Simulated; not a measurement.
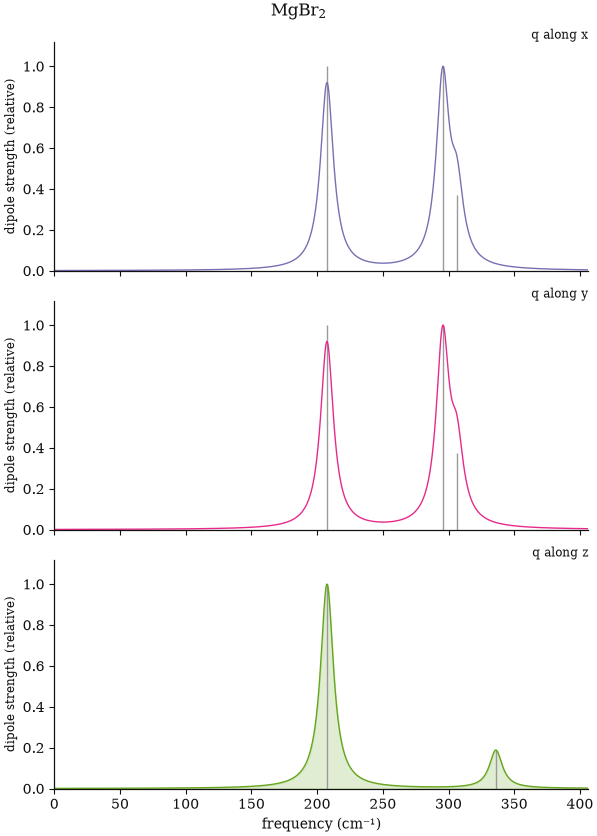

How it was computed, with an electronic-structure code: optical phonons of an insulator on the approach to the zone centre along x, y and z with the field of polar modes, imaginary frequencies are negative, field response on a mesh refined by the program; plane waves with PAW datasets. Level: PBEsol, no spin polarisation.

- wave cutoff: 420 eV
- k mesh: 9×9×4
- occupations: fixed
- volume relative to the relaxed cell: 0.98

Starting cell:
```yaml
crystal:
  lattice:
    - [3.81338, 0.00000, 0.00000]
    - [-1.90669, 3.30249, 0.00000]
    - [0.00000, 0.00000, 6.48398]
  atoms:
    - { symbol: Mg, position: [0.00000, 0.00000, 0.00000] }
    - { symbol: Br, position: [0.33333, 0.66667, 0.23194] }
    - { symbol: Br, position: [0.66667, 0.33333, 0.76806] }
```

Caption: Polar optical modes, transverse and longitudinal, for each direction of approach to the zone centre for MgBr₂, space group P-3m1 (No. 164). Lines are broadened by Lorentzians of 12 cm⁻¹ full width; each panel is scaled to its strongest line.

Along x the polar lines lie at 207.5, 295.6, 306.4 cm⁻¹; along y the polar lines lie at 207.5, 295.6, 306.4 cm⁻¹; along z the polar lines lie at 207.5, 336.0 cm⁻¹ (lines above 2 % of the strongest).

Keep in mind: odd k mesh can miss points on the zone edge.

Run time: the PBEsol phonon run behind this took 99 s of wall time on one thread (processor not recorded). The program was a development build.
